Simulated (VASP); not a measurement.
# Optical-spectrum calculation, with input and output: NaH (part 2 of 4)

The same run, continued: NaH (Fm-3m, 2 atoms in the cell); Kohn-Sham DFT of a periodic cell, optB88-vdW, spin-orbit coupling, VASP PAW PBE potentials, recommended, no spin polarisation (VASP 6.6.1); cutoff 520 eV, 7×7×7 k-mesh, tetrahedron occupations. The structure derives from an entry of the Crystallography Open Database.

Geometry of the input (Å; fractional positions):
```
0.0000  2.4400  2.4400
2.4400  0.0000  2.4400
2.4400  2.4400  0.0000
Na 0.0000  0.0000  0.0000
H  0.5000  0.5000  0.5000
```

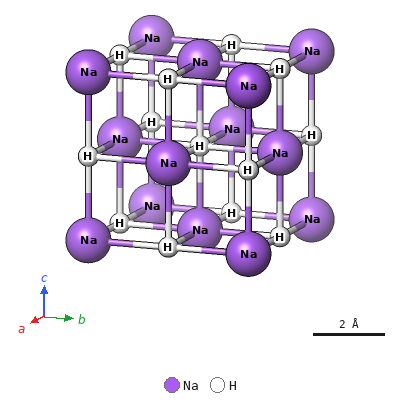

**Figure 1.** The input geometry (ball-and-stick view of the cell 4 times as large as that of the calculation, set on its symmetry axes, seen slightly off an axis).

Parts of OUTCAR, continued:
```
  frequency dependent IMAGINARY DIELECTRIC FUNCTION (independent particle, no local field effects) density-density
     E(ev)      X         Y         Z        XY        YZ        ZX
  --------------------------------------------------------------------------------------------------------------
     0.00000     0.00000     0.00000     0.00000     0.00000     0.00000     0.00000
     1.23278     0.01297     0.01297     0.01297    -0.00000     0.00000    -0.00000
     2.46556     0.03507     0.03507     0.03507    -0.00000     0.00000    -0.00000
     3.69834     0.10241     0.10241     0.10241    -0.00000     0.00000    -0.00000
     4.93112     1.28852     1.28852     1.28852    -0.00000     0.00000    -0.00000
     6.16390     4.95825     4.95825     4.95825     0.00000     0.00000     0.00000
     7.39667     2.43274     2.43274     2.43274    -0.00000     0.00000    -0.00000
     8.62945     1.01424     1.01424     1.01424     0.00000     0.00000    -0.00000
     9.86223     0.76826     0.76826     0.76826     0.00000     0.00000    -0.00000
    11.09501     0.63135     0.63135     0.63135     0.00000     0.00000     0.00000
    12.32779     0.38104     0.38104     0.38104     0.00000     0.00000     0.00000
    13.56057     0.25650     0.25650     0.25650     0.00000     0.00000     0.00000
    14.79335     0.21462     0.21462     0.21462     0.00000    -0.00000     0.00000
    16.02613     0.09575     0.09575     0.09575    -0.00000     0.00000     0.00000
    17.25891     0.12888     0.12888     0.12888    -0.00000    -0.00000     0.00000
    18.49169     0.03645     0.03645     0.03645    -0.00000    -0.00000     0.00000
    19.72447     0.07744     0.07744     0.07744    -0.00000    -0.00000     0.00000
    20.95724     0.09075     0.09075     0.09075    -0.00000    -0.00000    -0.00000
    22.19002     0.04950     0.04950     0.04950     0.00000     0.00000    -0.00000
    23.42280     0.04811     0.04811     0.04811    -0.00000    -0.00000     0.00000
    24.65558     0.04039     0.04039     0.04039     0.00000    -0.00000     0.00000
    25.88836     0.02343     0.02343     0.02343     0.00000    -0.00000    -0.00000
    27.12114     0.10440     0.10440     0.10440    -0.00000    -0.00000     0.00000
    28.35392     0.10010     0.10010     0.10010    -0.00000     0.00000     0.00000
    29.58670     0.08696     0.08696     0.08696     0.00000     0.00000    -0.00000
    30.81948     0.06758     0.06758     0.06758    -0.00000    -0.00000     0.00000
    32.05226     0.07027     0.07027     0.07027     0.00000    -0.00000     0.00000
    33.28503     0.06668     0.06668     0.06668     0.00000     0.00000     0.00000
    34.51781     0.07299     0.07299     0.07299     0.00000     0.00000    -0.00000
    35.75059     0.09935     0.09935     0.09935     0.00000    -0.00000     0.00000
    36.98337     0.11539     0.11539     0.11539     0.00000     0.00000    -0.00000
    38.21615     0.06701     0.06701     0.06701    -0.00000    -0.00000     0.00000
    39.44893     0.09259     0.09259     0.09259    -0.00000    -0.00000     0.00000
    40.68171     0.06164     0.06164     0.06164     0.00000    -0.00000     0.00000
    41.91449     0.10359     0.10359     0.10359     0.00000     0.00000     0.00000
    43.14727     0.14582     0.14582     0.14582     0.00000    -0.00000     0.00000
    44.38005     0.10019     0.10019     0.10019     0.00000     0.00000     0.00000
    45.61283     0.14292     0.14292     0.14292     0.00000    -0.00000    -0.00000
    46.84560     0.11335     0.11335     0.11335    -0.00000     0.00000    -0.00000
    48.07838     0.10664     0.10664     0.10664    -0.00000     0.00000     0.00000
    49.31116     0.04637     0.04637     0.04637     0.00000     0.00000    -0.00000
    50.54394     0.08422     0.08422     0.08422     0.00000     0.00000     0.00000
    51.77672     0.07911     0.07911     0.07911     0.00000     0.00000     0.00000
    53.00950     0.04865     0.04865     0.04865     0.00000     0.00000    -0.00000
    54.24228     0.04749     0.04749     0.04749     0.00000     0.00000     0.00000
    55.47506     0.06879     0.06879     0.06879     0.00000    -0.00000     0.00000
    56.70784     0.09228     0.09228     0.09228     0.00000     0.00000    -0.00000
    57.94062     0.45141     0.45141     0.45141     0.00000    -0.00000    -0.00000
    59.17340     0.29933     0.29933     0.29933    -0.00000    -0.00000    -0.00000
    60.40617     0.12761     0.12761     0.12761    -0.00000     0.00000    -0.00000
    61.63895     0.06968     0.06968     0.06968    -0.00000     0.00000     0.00000
    62.87173     0.06221     0.06221     0.06221     0.00000     0.00000     0.00000
    64.10451     0.04662     0.04662     0.04662     0.00000     0.00000     0.00000
    65.33729     0.05747     0.05747     0.05747    -0.00000    -0.00000    -0.00000
    66.57007     0.05200     0.05200     0.05200     0.00000     0.00000    -0.00000
    67.80285     0.07601     0.07601     0.07601     0.00000     0.00000     0.00000
    69.03563     0.07589     0.07589     0.07589    -0.00000    -0.00000     0.00000
    70.26841     0.04495     0.04495     0.04495    -0.00000    -0.00000    -0.00000
    71.50119     0.03957     0.03957     0.03957    -0.00000    -0.00000    -0.00000
    72.73397     0.03253     0.03253     0.03253     0.00000    -0.00000     0.00000
    73.96674     0.02910     0.02910     0.02910     0.00000    -0.00000     0.00000
    75.19952     0.02848     0.02848     0.02848     0.00000    -0.00000    -0.00000
    76.43230     0.02036     0.02036     0.02036     0.00000    -0.00000     0.00000
    77.66508     0.02123     0.02123     0.02123     0.00000     0.00000    -0.00000
    78.89786     0.02279     0.02279     0.02279     0.00000    -0.00000     0.00000
    80.13064     0.01995     0.01995     0.01995    -0.00000     0.00000    -0.00000
    81.36342     0.01242     0.01242     0.01242    -0.00000     0.00000     0.00000
    82.59620     0.02189     0.02189     0.02189     0.00000    -0.00000     0.00000
    83.82898     0.02157     0.02157     0.02157    -0.00000    -0.00000    -0.00000
    85.06176     0.01822     0.01822     0.01822     0.00000    -0.00000     0.00000
    86.29454     0.01506     0.01506     0.01506    -0.00000    -0.00000     0.00000
    87.52731     0.01402     0.01402     0.01402     0.00000     0.00000     0.00000
    88.76009     0.01266     0.01266     0.01266    -0.00000     0.00000    -0.00000
    89.99287     0.01817     0.01817     0.01817     0.00000     0.00000     0.00000
    91.22565     0.01564     0.01564     0.01564     0.00000    -0.00000     0.00000
    92.45843     0.01372     0.01372     0.01372     0.00000    -0.00000     0.00000
    93.69121     0.02137     0.02137     0.02137    -0.00000    -0.00000     0.00000
    94.92399     0.01969     0.01969     0.01969    -0.00000     0.00000     0.00000
    96.15677     0.01378     0.01378     0.01378     0.00000     0.00000     0.00000
    97.38955     0.01122     0.01122     0.01122     0.00000     0.00000    -0.00000
    98.62233     0.00867     0.00867     0.00867    -0.00000    -0.00000    -0.00000
    99.85510     0.00432     0.00432     0.00432     0.00000     0.00000    -0.00000
   101.08788     0.00081     0.00081     0.00081    -0.00000    -0.00000     0.00000
   102.32066     0.00035     0.00035     0.00035     0.00000     0.00000    -0.00000
   103.55344     0.00018     0.00018     0.00018     0.00000     0.00000    -0.00000
   104.78622     0.00015     0.00015     0.00015    -0.00000     0.00000    -0.00000
   106.01900     0.00013     0.00013     0.00013    -0.00000     0.00000    -0.00000
   107.25178     0.00011     0.00011     0.00011    -0.00000     0.00000    -0.00000
   108.48456     0.00010     0.00010     0.00010    -0.00000     0.00000    -0.00000
   109.71734     0.00009     0.00009     0.00009    -0.00000     0.00000    -0.00000
   110.95012     0.00009     0.00009     0.00009    -0.00000     0.00000    -0.00000
   112.18290     0.00008     0.00008     0.00008    -0.00000     0.00000    -0.00000
   113.41567     0.00008     0.00008     0.00008    -0.00000     0.00000    -0.00000
   114.64845     0.00007     0.00007     0.00007    -0.00000     0.00000    -0.00000
   115.88123     0.00007     0.00007     0.00007    -0.00000     0.00000    -0.00000
   117.11401     0.00006     0.00006     0.00006    -0.00000     0.00000    -0.00000
   118.34679     0.00006     0.00006     0.00006    -0.00000     0.00000    -0.00000
   119.57957     0.00006     0.00006     0.00006    -0.00000     0.00000    -0.00000
   120.81235     0.00005     0.00005     0.00005    -0.00000     0.00000    -0.00000
   122.04513     0.00005     0.00005     0.00005    -0.00000     0.00000    -0.00000

  frequency dependent      REAL DIELECTRIC FUNCTION (independent particle, no local field effects) density-density
     E(ev)        X           Y           Z          XY          YZ          ZX
  --------------------------------------------------------------------------------------------------------------
     0.00000     2.91973     2.91973     2.91973    -0.00000     0.00000    -0.00000
     1.23278     2.99607     2.99607     2.99607    -0.00000     0.00000    -0.00000
     2.46556     3.27430     3.27430     3.27430    -0.00000     0.00000    -0.00000
     3.69834     4.02274     4.02274     4.02274    -0.00000     0.00000    -0.00000
     4.93112     7.81112     7.81112     7.81112    -0.00000     0.00000    -0.00000
     6.16390    -2.57011    -2.57011    -2.57011     0.00000    -0.00000     0.00000
     7.39667    -0.76303    -0.76303    -0.76303     0.00000    -0.00000     0.00000
     8.62945    -0.33171    -0.33171    -0.33171     0.00000    -0.00000     0.00000
     9.86223     0.03664     0.03664     0.03664     0.00000    -0.00000     0.00000
    11.09501     0.19452     0.19452     0.19452     0.00000    -0.00000     0.00000
    12.32779     0.31617     0.31617     0.31617    -0.00000    -0.00000     0.00000
    13.56057     0.45476     0.45476     0.45476     0.00000    -0.00000     0.00000
    14.79335     0.54592     0.54592     0.54592     0.00000    -0.00000     0.00000
    16.02613     0.63223     0.63223     0.63223     0.00000    -0.00000     0.00000
    17.25891     0.69043     0.69043     0.69043     0.00000    -0.00000     0.00000
    18.49169     0.79130     0.79130     0.79130     0.00000    -0.00000     0.00000
    19.72447     0.84628     0.84628     0.84628     0.00000    -0.00000     0.00000
    20.95724     0.86881     0.86881     0.86881     0.00000    -0.00000     0.00000
    22.19002     0.86929     0.86929     0.86929     0.00000    -0.00000     0.00000
    23.42280     0.90651     0.90651     0.90651     0.00000    -0.00000     0.00000
    24.65558     0.92545     0.92545     0.92545     0.00000    -0.00000     0.00000
    25.88836     0.98621     0.98621     0.98621     0.00000     0.00000     0.00000
    27.12114     1.02715     1.02715     1.02715    -0.00000    -0.00000     0.00000
    28.35392     0.90996     0.90996     0.90996    -0.00000    -0.00000     0.00000
    29.58670     0.95290     0.95290     0.95290     0.00000     0.00000     0.00000
    30.81948     0.97390     0.97390     0.97390     0.00000    -0.00000     0.00000
    32.05226     0.98259     0.98259     0.98259     0.00000    -0.00000     0.00000
    33.28503     0.99390     0.99390     0.99390     0.00000    -0.00000     0.00000
    34.51781     1.01618     1.01618     1.01618     0.00000    -0.00000     0.00000
    35.75059     1.03515     1.03515     1.03515     0.00000    -0.00000     0.00000
    36.98337     0.98108     0.98108     0.98108     0.00000    -0.00000     0.00000
    38.21615     1.02794     1.02794     1.02794    -0.00000    -0.00000     0.00000
    39.44893     0.98039     0.98039     0.98039     0.00000    -0.00000     0.00000
    40.68171     1.00813     1.00813     1.00813     0.00000     0.00000     0.00000
    41.91449     1.03749     1.03749     1.03749     0.00000    -0.00000     0.00000
    43.14727     0.99762     0.99762     0.99762     0.00000     0.00000    -0.00000
    44.38005     1.00957     1.00957     1.00957     0.00000    -0.00000     0.00000
    45.61283     1.03756     1.03756     1.03756     0.00000    -0.00000     0.00000
    46.84560     0.94986     0.94986     0.94986     0.00000    -0.00000     0.00000
    48.07838     0.97179     0.97179     0.97179     0.00000     0.00000     0.00000
    49.31116     0.97063     0.97063     0.97063     0.00000    -0.00000     0.00000
    50.54394     1.02427     1.02427     1.02427     0.00000    -0.00000     0.00000
    51.77672     1.01582     1.01582     1.01582     0.00000     0.00000     0.00000
    53.00950     1.02408     1.02408     1.02408     0.00000    -0.00000     0.00000
    54.24228     1.07151     1.07151     1.07151    -0.00000    -0.00000     0.00000
    55.47506     1.12512     1.12512     1.12512    -0.00000    -0.00000     0.00000
    56.70784     1.22725     1.22725     1.22725     0.00000    -0.00000     0.00000
    57.94062     1.46156     1.46156     1.46156    -0.00000    -0.00000    -0.00000
    59.17340     0.46309     0.46309     0.46309     0.00000    -0.00000     0.00000
    60.40617     0.72874     0.72874     0.72874     0.00000    -0.00000     0.00000
    61.63895     0.80001     0.80001     0.80001    -0.00000    -0.00000     0.00000
    62.87173     0.84520     0.84520     0.84520     0.00000     0.00000     0.00000
    64.10451     0.87261     0.87261     0.87261    -0.00000    -0.00000     0.00000
    65.33729     0.88568     0.88568     0.88568     0.00000    -0.00000     0.00000
    66.57007     0.91669     0.91669     0.91669     0.00000     0.00000     0.00000
    67.80285     0.91031     0.91031     0.91031     0.00000     0.00000     0.00000
    69.03563     0.89842     0.89842     0.89842    -0.00000    -0.00000     0.00000
    70.26841     0.90468     0.90468     0.90468     0.00000    -0.00000     0.00000
    71.50119     0.90153     0.90153     0.90153     0.00000    -0.00000     0.00000
    72.73397     0.91217     0.91217     0.91217    -0.00000    -0.00000     0.00000
    73.96674     0.91995     0.91995     0.91995     0.00000     0.00000     0.00000
    75.19952     0.91759     0.91759     0.91759     0.00000    -0.00000     0.00000
    76.43230     0.93237     0.93237     0.93237     0.00000    -0.00000     0.00000
    77.66508     0.93113     0.93113     0.93113     0.00000    -0.00000     0.00000
    78.89786     0.93017     0.93017     0.93017    -0.00000    -0.00000     0.00000
    80.13064     0.93585     0.93585     0.93585     0.00000    -0.00000     0.00000
    81.36342     0.94519     0.94519     0.94519     0.00000    -0.00000     0.00000
    82.59620     0.94423     0.94423     0.94423     0.00000    -0.00000     0.00000
    83.82898     0.93937     0.93937     0.93937     0.00000    -0.00000     0.00000
    85.06176     0.93988     0.93988     0.93988     0.00000    -0.00000     0.00000
    86.29454     0.94645     0.94645     0.94645    -0.00000    -0.00000     0.00000
    87.52731     0.94657     0.94657     0.94657    -0.00000    -0.00000     0.00000
    88.76009     0.95320     0.95320     0.95320     0.00000    -0.00000     0.00000
    89.99287     0.95442     0.95442     0.95442     0.00000    -0.00000     0.00000
    91.22565     0.95438     0.95438     0.95438     0.00000    -0.00000     0.00000
    92.45843     0.95536     0.95536     0.95536     0.00000    -0.00000     0.00000
    93.69121     0.95589     0.95589     0.95589    -0.00000    -0.00000     0.00000
    94.92399     0.94864     0.94864     0.94864     0.00000    -0.00000     0.00000
    96.15677     0.95086     0.95086     0.95086     0.00000    -0.00000     0.00000
    97.38955     0.95050     0.95050     0.95050     0.00000    -0.00000     0.00000
    98.62233     0.94950     0.94950     0.94950    -0.00000    -0.00000     0.00000
    99.85510     0.94943     0.94943     0.94943     0.00000    -0.00000     0.00000
   101.08788     0.95453     0.95453     0.95453     0.00000    -0.00000     0.00000
   102.32066     0.95799     0.95799     0.95799     0.00000    -0.00000     0.00000
   103.55344     0.96062     0.96062     0.96062     0.00000    -0.00000     0.00000
   104.78622     0.96265     0.96265     0.96265     0.00000    -0.00000     0.00000
   106.01900     0.96435     0.96435     0.96435     0.00000    -0.00000     0.00000
   107.25178     0.96585     0.96585     0.96585     0.00000    -0.00000     0.00000
   108.48456     0.96718     0.96718     0.96718     0.00000    -0.00000     0.00000
   109.71734     0.96840     0.96840     0.96840     0.00000    -0.00000     0.00000
   110.95012     0.96951     0.96951     0.96951     0.00000    -0.00000     0.00000
   112.18290     0.97054     0.97054     0.97054     0.00000    -0.00000     0.00000
   113.41567     0.97150     0.97150     0.97150     0.00000    -0.00000     0.00000
   114.64845     0.97240     0.97240     0.97240     0.00000    -0.00000     0.00000
   115.88123     0.97324     0.97324     0.97324     0.00000    -0.00000     0.00000
   117.11401     0.97403     0.97403     0.97403     0.00000    -0.00000     0.00000
   118.34679     0.97478     0.97478     0.97478     0.00000    -0.00000     0.00000
   119.57957     0.97549     0.97549     0.97549     0.00000    -0.00000     0.00000
   120.81235     0.97616     0.97616     0.97616     0.00000    -0.00000     0.00000
   122.04513     0.97680     0.97680     0.97680     0.00000    -0.00000     0.00000
```

The VASP run behind this (2 atoms in its input) needed 2.2 min on one MPI rank of AMD EPYC 9R14 (Zen 4). Command: `mpirun -np 1 vasp_ncl > vasp.out`. The host was shared, so the time is rough.
